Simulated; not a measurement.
# Single-point calculation, with input and output: LiHg

System: LiHg (2 atoms in the cell).
Method: DFT, PBE, plane waves, PAW, no spin polarisation.

The structure derives from an entry of the Crystallography Open Database. Figures and captions count atoms from 1; the log counts them from 0 in places.

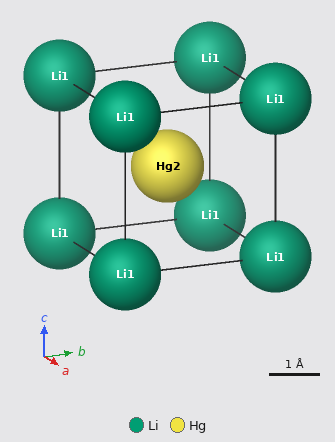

**Figure 1.** The input geometry (spheres-only view of the cell of the calculation, seen slightly off an axis; atoms are numbered from 1 in the order of the input).

**Input**
```yaml
crystal:
  lattice:
    - [3.3384411704, 0.0, 0.0]
    - [0.0, 3.3384411704, 0.0]
    - [0.0, 0.0, 3.3384411704]
  atoms:
    - { symbol: Li, position: [0.0, 0.0, 0.0] }
    - { symbol: Hg, position: [0.5, 0.5, 0.5] }
basis:
  ecutwfc: 420
kpoints:
  mp_grid: { grid: [10, 10, 10], shift: [0.5, 0.5, 0.5] }
hamiltonian:
  xc: pbe
scf:
  occupations: { method: gaussian, width: 0.1 }
output:
  forces: true
  eigenvalues: true
  stress: true
```

Machine: 1 thread of Arm Neoverse V2, 24 GiB of memory available, shared host.

Launch command:
```bash
dft run input.yaml --threads 1 --pin off --max-ram 2560MiB --backend cpu --events-out ev --progress --plain --runs-dir out
```

**What the program printed**
```
Engine: dft, aarch64-unknown-linux-gnu
Pseudopotentials: kind: paw
Pseudopotential: Li, paw, valence charge 3, recommended cutoff 420 eV (normal), Li.paw
Pseudopotential: Hg, paw, valence charge 20, recommended cutoff 420 eV (normal), Hg.paw
Functional definition: PBE
  parameter kappa = 0.804
  parameter beta = 0.06672455060314922
  exchange = pbe_x(kappa = kappa, mu = beta*pi^2/3)
  correlation = pbe_c(beta = beta)
Crystal: 2 atoms, lattice volume = 37.208 Å³
Basis set: ecut = 420 eV, 739 PW (Γ), exchange–correlation on 48×48×48 points (8 copies of the dense FFT grid, shifted against one another)
Bands: 16, of which v1, the nominal top of the filled ones, is band 12 counted from 1 (11 counted from 0)
Symmetry: 48 space group operations
Space group: Pm-3m (ITA 221), of the structure as read, at distance tolerance 3.3e-5 Å
k-points: 35 of 1000
Non-local potential: Li, projectors of the file, l = 0: 3, l = 1: 2, l = 2: 1
Non-local potential: Hg, projectors of the file, l = 0: 3, l = 1: 2, l = 2: 2, l = 3: 1
PAW form: soft (Blöchl's): semilocal exchange-correlation on the pseudo side does not see the compensation charge
PAW one-centre angular grid: Li, 110 points (default); XC on 64 Gauss nodes
PAW one-centre angular grid: Hg, 590 points (default); XC on 64 Gauss nodes
Initial density: superposition of atomic densities (neutral atoms: chi_scale 0, normalization atom), corrected by the library's trained network
Initial wavefunctions: pseudopotential atomic-orbital guess
Functional: x = pbe(κ = 0.804, μ = 0.2195149727645171), c = pbe(β = 0.06672455060314922)
SCF iter   1: F=—  HF=-14018.887242 eV  |F-HF|=—  |Δ(HF+E_count)|=         —  Δρ=5.89e-4  dr2=8.85e-5  ethr=1.77e-3  ⟨swp⟩=5.7  Hψ=2612  notcnv=0
preconditioner: auto → none  [insulator: Δε(μ)=0.101 eV  Ē_g=12.575 eV  σ=0.100 eV  W_gap=0.52  n_scr=6 (ndim 8)  ℏωp=21.9 eV  f_vac=0.000  D(μ)=1.27/eV (n_scr^D=6)  ε∞_Penn≈4.0]
SCF iter   2: F=—  HF=-14018.887711 eV  |F-HF|=—  |Δ(HF+E_count)|=   4.70e-4  Δρ=2.83e-4  dr2=2.00e-5  ethr=3.85e-7  ⟨swp⟩=2.6  Hψ=1286  notcnv=0
SCF iter   3: F=—  HF=-14018.887712 eV  |F-HF|=—  |Δ(HF+E_count)|=   1.22e-6  Δρ=1.30e-4  dr2=3.74e-6  ethr=8.70e-8  ⟨swp⟩=2.0  Hψ=769  notcnv=0
SCF iter   4: F=—  HF=-14018.887714 eV  |F-HF|=—  |Δ(HF+E_count)|=   1.98e-6  Δρ=1.93e-5  dr2=1.51e-7  ethr=1.63e-8  ⟨swp⟩=2.1  Hψ=780  notcnv=0
iter 5 did not close the SCF: its close was put off for the readings that it lacked (scf_convergence_deferred on its scf_iter line)
SCF iter   5: F=-14018.887714 eV  HF=-14018.887714 eV  |F-HF|=1.98e-8  |Δ(HF+E_count)|=   3.78e-8  Δρ=6.67e-6  dr2=2.48e-8  ethr=6.58e-10  ⟨swp⟩=2.0  Hψ=806  notcnv=0
SCF iter   6: F=-14018.887714 eV  HF=-14018.887714 eV  |F-HF|=2.16e-9  |Δ(HF+E_count)|=   6.62e-9  Δρ=2.27e-6  dr2=2.79e-9  ethr=1.08e-10  ⟨swp⟩=3.3  Hψ=1988  notcnv=0
SCF 1 converged in 6 iterations: F = -14018.887714 eV  dr2 = 2.79e-9
  greatest PAW one-centre occupation: 1.000 electrons in one spin orbital (limit 2), on the Hg atom at site 1 (counted from 0), in its partial waves of l = 0
```

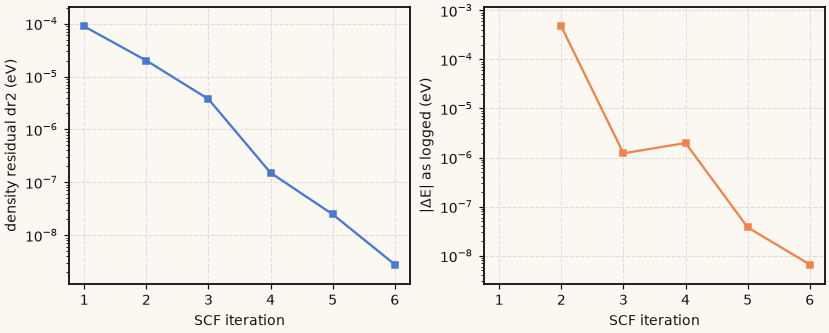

**Figure 2.** Convergence of the self-consistent field: density residual dr2 and size of the energy change against the SCF iteration. The residual falls at every step.

```
SCF converged after 6 iterations
Free energy (F): -14018.887714 eV
Harris-Foulkes:  -14018.887714 eV  (|F-HF|=2.16e-9)
Internal energy: -14018.881336 eV  (E = F + TS)
E sigma→0 (E₀):  -14018.884525 eV
Entropy (-TS):   -0.006378 eV (-3.189 meV/atom)
Fermi energy:    10.615777 eV
--- Per-component energies (eV) ---
  E_band       = -543.187450
  E_kinetic    = 626.269129
  E_local      = -3075.189950  (includes V_loc(G=0)·N_el)
  E_nonlocal   = 37.569131
  E_hartree    = 1299.659169
  E_xc         = -232.076034
  E_vxc        = -277.351390  (∫ρ·V_xc dr)
  E_paw        = -9964.889631  (= ΣΔE_a)
  E_vpaw       = -453.800020  (= ΣTr[D̂ρ^β])
  E_aug_tail   = 0.000894  (compensation charges beyond the density's cutoff)
  E_ewald      = -2710.224045
  E_smearing   = -0.006378  (= −TS)
  E_closure    = 0.000000  (closes the sum)
  Σ components = -14018.887714   (vs F -14018.887714, Δ=0.00e0)
--- Forces (eV/Å), atoms counted from 1 ---
  atom   1  Li    -0.00000000    -0.00000000    -0.00000000
  atom   2  Hg     0.00000000     0.00000000     0.00000000
  max |Σ_I F_I| component: 6.70e-29 eV/Å
--- Stress (GPa, compression-positive) ---
        0.390625      -0.000000       0.000000
        0.000000       0.390625       0.000000
        0.000000      -0.000000       0.390625
  P = ⅓ Tr σ = 0.3906 GPa (3.906 kbar)
--- Band table (eV; the first three rows and the last of 35) ---
  k-point 0: bands = ["-104.6440", "-53.0626", "-53.0626", "-53.0626", "-35.8404", "2.7136", "2.8485", "2.8485", "3.8736", "3.8780", "3.8780", "15.3967", "15.3967", "15.5703", "20.9283", "20.9283"]
  k-point 1: bands = ["-104.6440", "-53.0647", "-53.0625", "-53.0625", "-35.8399", "2.8231", "2.8684", "3.1193", "3.8019", "3.8022", "3.8840", "13.8442", "15.7799", "15.9050", "20.9185", "21.2171"]
  k-point 2: bands = ["-104.6439", "-53.0679", "-53.0623", "-53.0623", "-35.8391", "2.8784", "2.9010", "3.6504", "3.6827", "3.8333", "3.8959", "11.9130", "16.5068", "16.5980", "20.8790", "21.0929"]
  k-point 34: bands = ["-104.6435", "-53.0717", "-53.0717", "-53.0717", "-35.8336", "2.9484", "2.9523", "2.9523", "4.2792", "4.2792", "10.5341", "12.9293", "12.9293", "13.2462", "15.8727", "15.8727"]
```

**Key numbers**

```tsv
quantity	value
outcome	converged
space group (tolerance 0.01 Å)	Pm-3m (221)
electrons treated	23
free energy	−14018.8877 eV
Fermi energy	10.616 eV
gap on the k-point mesh	none (metallic)
pressure	0.39 GPa
largest force (length of the vector)	under 0.001 eV/Å
wall time	0.97 s
peak memory	0.27 GiB
```

**Remarks**

Settings chosen away from the usual ones: kpoints.mp_grid.shift set to [0.5, 0.5, 0.5]; kpoints.mp_grid.grid set to [10, 10, 10] (from [12, 12, 12]). These settings are looser than, or depart from, a standard set-up, so the numbers are not reference values for this system. Spin–orbit coupling is left out, which matters for Hg.
